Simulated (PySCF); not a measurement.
# A series of single points on SnP

System: SnP (2 atoms in the cell).
Method: Kohn-Sham DFT of a periodic cell in Gaussian orbitals, PBE, DZVP-MOLOPT-SR/GTH-PBE, no spin polarisation (PySCF 2.14.0).

The 7 runs differ only in the geometry, by an even scaling of the cell at fixed fractional positions. The structure derives from a Materials Project entry.

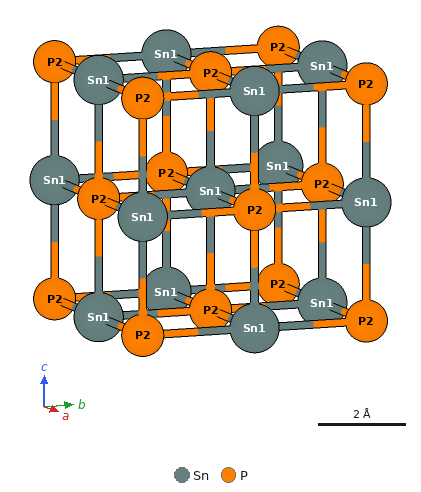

Figure 1. The structure of run 4 (ball-and-stick view of the cell 4 times as large as that of the calculation, set on its symmetry axes, seen slightly off an axis; atoms are numbered from 1 in the order of the input).

**Input of run 4**
```python
import json
import numpy as np
from pyscf.pbc import gto, scf, dft, df

cell = gto.Cell()
cell.a = '''
  0.0000000000    2.7793363473    2.7793363473
  2.7793363473    0.0000000000    2.7793363473
  2.7793363473    2.7793363473    0.0000000000'''
cell.atom = '''
Sn   2.7793363473    2.7793363473    2.7793363473
P    0.0000000000    0.0000000000    0.0000000000'''
cell.unit = 'A'
cell.basis = {'P': 'DZVP-MOLOPT-SR-GTH-q5', 'Sn': 'DZVP-MOLOPT-SR-GTH-q4'}
cell.pseudo = {'P': 'GTH-PBE-q5', 'Sn': 'GTH-PBE-q4'}
cell.ke_cutoff = 50  # hartree
cell.exp_to_discard = 0.02
cell.precision = 1e-08
cell.space_group_symmetry = True
cell.symmorphic = False
cell.max_memory = 2940  # MB
cell.verbose = 4
cell.build()

res = {}
kpts = cell.make_kpts([8, 8, 8], space_group_symmetry=True, time_reversal_symmetry=True)
cell.space_group_symmetry = False  # the mesh holds the operations; no search on the supercells of the integral code
mf = dft.KRKS(cell, kpts, xc='pbe')
mf = mf.multigrid_numint()
mf = mf.smearing(sigma=0.00183747, method='fermi')  # hartree
mf.conv_tol = 1e-07
mf.max_cycle = 60

mf.kernel()
res.update(converged=bool(mf.converged), e_tot=mf.e_tot, nelec=cell.nelectron, nao=cell.nao, mesh=list(map(int, cell.mesh)), a=cell.lattice_vectors().tolist(), coords=cell.atom_coords().tolist(),
           mo_energy=[np.real(x).tolist() for x in mf.mo_energy], mo_occ=[np.real(x).tolist() for x in mf.mo_occ])
res.update(e_free=mf.e_free, e_zero=mf.e_zero)
res.update(kpts=kpts.kpts_scaled_ibz.tolist(), weights=kpts.weights_ibz.tolist())
res['parts'] = {k: float(np.real(v)) for k, v in mf.scf_summary.items() if np.isscalar(v)}
json.dump(res, open('results.json', 'w'))
if not mf.converged:
    raise SystemExit('SCF not converged')

print('levels (eV)')
for i, kp in enumerate(res['kpts'][:40]):
    print('k %7.4f %7.4f %7.4f  ' % tuple(kp), ' '.join('%.3f' % (x * 27.211386) for x in res['mo_energy'][i][:10]))

mf = mf.to_khf()  # unfold to the whole mesh
kpts = mf.kpts
# Mulliken populations
dm, s = np.asarray(mf.make_rdm1()), np.asarray(mf.get_ovlp())
sites = cell.aoslice_by_atom()[:, 2:]
tot = np.einsum('kij,kji->i', dm, s).real / len(kpts)
res['mulliken'] = [cell.atom_charge(i) - tot[a0:a1].sum() for i, (a0, a1) in enumerate(sites)]
print('Mulliken charges', np.round(res['mulliken'], 5))

# density of states, Gaussians of 0.15 eV
e = np.asarray(mf.mo_energy).real.reshape(1, -1) * 27.211386
ef = mf.get_fermi()
ef = np.max(ef) * 27.211386
x = np.arange(-15, 10.01, 0.1) + round(ef, 1)
dos = np.exp(-((x[:, None, None] - e) / 0.15) ** 2 / 2).sum(-1).T / (0.15 * np.sqrt(2 * np.pi) * len(kpts)) * 2
res.update(dos_e=x.tolist(), dos=dos.tolist())
for a, b in zip(x[::5], dos.T[::5]):
    print('%8.2f' % a, ' '.join('%9.4f' % y for y in b))

# density on a uniform mesh
grids = dft.gen_grid.UniformGrids(cell)
grids.mesh = [21, 21, 21]
grids.build()
ni = dft.numint.KNumInt()
rho = [ni.get_rho(cell, x, grids, kpts) for x in [dm]]
np.save('rho.npy', np.reshape(rho, (-1, *grids.mesh)))
res['done'] = True
json.dump(res, open('results.json', 'w'))
```

Command:
```bash
OMP_NUM_THREADS=2 python -u run.py > log
```

Run 3 has the same physical settings and fractional positions; its lattice vectors (Å) are:
```
   0.000000    2.760683    2.760683
   2.760683    0.000000    2.760683
   2.760683    2.760683    0.000000
```

**Results, with one run withheld**

| run | volume per atom (Å³) | free energy per atom, from the lowest run given (meV) |
| --- | --- | --- |
| 1 | 20.181 | 53.45 |
| 2 | 20.611 | 32.66 |
| 3 | 21.040 | ? |
| 4 | 21.470 | 7.46 |
| 5 | 21.899 | 1.79 |
| 6 | 22.328 | 0.00 |
| 7 | 22.758 | 1.70 |

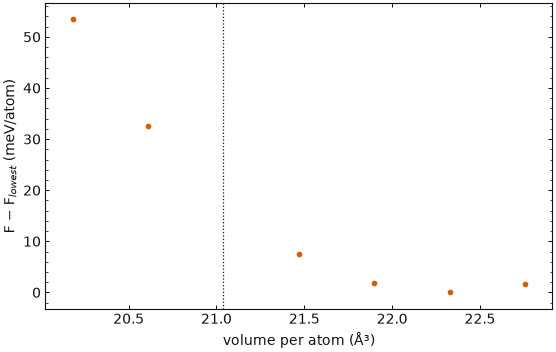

Figure 2. Free energy per atom of the runs given; the dotted line marks run 3.

Estimate the energy of run 3 from the others.

A cubic polynomial in V^(−2/3) (the Birch–Murnaghan form), fitted to the 6 runs given, misses them by at most 0.01 meV per atom. With x = V^(−2/3) − 0.12930 Å⁻², it reads F = 6.7841 + 4305.3 x + 6.9557e+05 x² + 3.6437e+06 x³ (meV per atom). At run 3 it gives 17.58 meV per atom, and the run itself gives 17.54. The fit has its minimum at 22.325 Å³ per atom, where V d²F/dV² gives 67.1 GPa: the bulk modulus at this level, since symmetry fixes the shape and the positions.

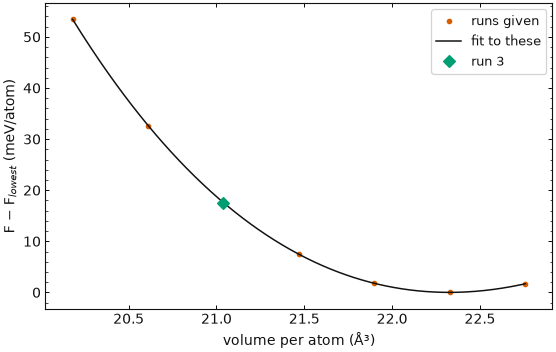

Figure 3. The fit and the withheld run.

**Output, shortened to warnings, some set-up lines, iterations and results (run 3)**
```
k-points in IBZ                         weights
[...]
cycle= 1 E= -10.0749200594704  delta_E= -0.0357  |g|= 0.346  |ddm|= 13.1
cycle= 2 E= -10.0742506529742  delta_E= 0.000669  |g|= 0.42  |ddm|= 2.16
cycle= 3 E= -10.0775408681177  delta_E= -0.00329  |g|= 0.00537  |ddm|= 1.06
cycle= 4 E= -10.0775418469995  delta_E= -9.79e-07  |g|= 0.000354  |ddm|= 0.0224
cycle= 5 E= -10.0775418903643  delta_E= -4.34e-08  |g|= 4.85e-06  |ddm|= 0.000963
    sigma = 0.00183747  Optimized mu = 0.289882041142  entropy = 0.159762388594
nelec by numeric integration = 9.0
    Total E(T) = -10.07754189154  Free energy = -10.0778354501361  E0 = -10.0776886708381
Extra cycle  E= -10.07754189154  delta_E= -1.18e-09  |g|= 5.67e-06  |ddm|= 2.62e-05
converged SCF energy = -10.07754189154
levels (eV)
k  0.0000  0.0000  0.0000   -5.460 6.229 6.609 6.609 6.609 14.032 14.032 14.032 14.203 14.203
k  0.5000  0.5000  0.0000   -2.385 1.580 2.639 4.303 4.303 10.442 16.117 16.117 17.282 18.849
k  0.5000  0.5000  0.5000   -2.977 -0.903 6.921 6.921 9.199 9.302 9.302 10.829 19.046 21.464
k  0.6250  0.6250  0.0000   -3.196 2.075 3.855 4.557 4.557 10.765 15.429 15.504 15.504 18.435
k  0.6250  0.6250  0.6250   -3.718 0.194 6.810 6.810 9.158 9.783 9.783 11.104 17.734 18.627
k  0.7500  0.3750  0.3750   -2.218 0.549 2.130 4.934 6.070 12.598 13.006 14.959 16.035 20.862
k  0.7500  0.5000  0.2500   -2.075 0.723 2.634 2.634 8.704 10.386 14.339 14.339 17.782 17.782
k  0.7500  0.7500  0.0000   -4.392 2.985 5.257 5.257 6.798 11.737 12.308 14.453 14.453 17.550
k  0.7500  0.7500  0.2500   -2.814 0.337 3.743 5.182 6.414 12.379 12.452 14.163 15.130 21.493
k  0.7500  0.7500  0.3750   -2.575 -0.117 3.271 5.738 7.181 11.259 12.185 14.832 16.725 19.279
k  0.7500  0.7500  0.5000   -3.405 0.718 3.662 6.579 8.275 10.247 11.385 14.022 17.167 17.945
k  0.7500  0.7500  0.7500   -4.658 2.160 6.663 6.663 8.932 11.004 11.004 11.845 15.949 16.162
k  0.8750  0.5000  0.3750   -2.247 1.437 1.856 3.690 6.235 11.643 13.325 16.481 16.554 20.865
k  0.8750  0.5000  0.5000   -2.548 1.455 2.447 4.527 5.132 11.164 14.666 15.360 16.545 20.301
k  0.8750  0.6250  0.2500   -2.478 0.291 2.904 4.297 8.449 10.172 13.936 14.381 17.332 17.445
k  0.8750  0.6250  0.3750   -2.309 0.461 2.775 3.753 7.567 11.322 13.244 15.277 16.262 18.957
k  0.8750  0.6250  0.5000   -2.982 1.231 3.640 3.952 6.530 11.936 12.611 15.029 15.897 20.408
k  0.8750  0.6250  0.6250   -3.701 1.803 4.716 5.018 5.952 11.743 13.367 13.760 14.806 19.332
k  0.8750  0.7500  0.3750   -2.592 -0.349 4.224 4.801 8.483 9.723 12.783 14.295 16.924 17.982
k  0.8750  0.7500  0.5000   -3.245 0.537 4.181 5.337 8.100 10.329 12.616 13.679 15.661 19.800
k  0.8750  0.7500  0.6250   -4.135 1.916 4.679 6.191 7.719 11.298 12.219 12.704 15.004 18.612
k  0.8750  0.8750  0.0000   -5.191 4.410 6.145 6.145 8.785 11.084 13.182 13.801 13.801 15.926
k  0.8750  0.8750  0.1250   -4.723 2.850 5.854 6.142 8.685 10.557 12.722 12.916 13.977 17.044
k  0.8750  0.8750  0.2500   -3.889 0.928 5.853 6.066 7.869 10.742 11.517 12.675 14.870 19.211
k  0.8750  0.8750  0.3750   -2.954 -0.560 5.571 6.174 7.908 10.412 10.622 12.671 17.089 20.568
[...]
```

Cost: 7 timed runs behind this (inputs of 2 atoms) took 2 to 2.4 min of wall time each (median 2.1 min), on 2 threads of Arm Neoverse V1. The hosts were shared with other jobs, which can slow a run.
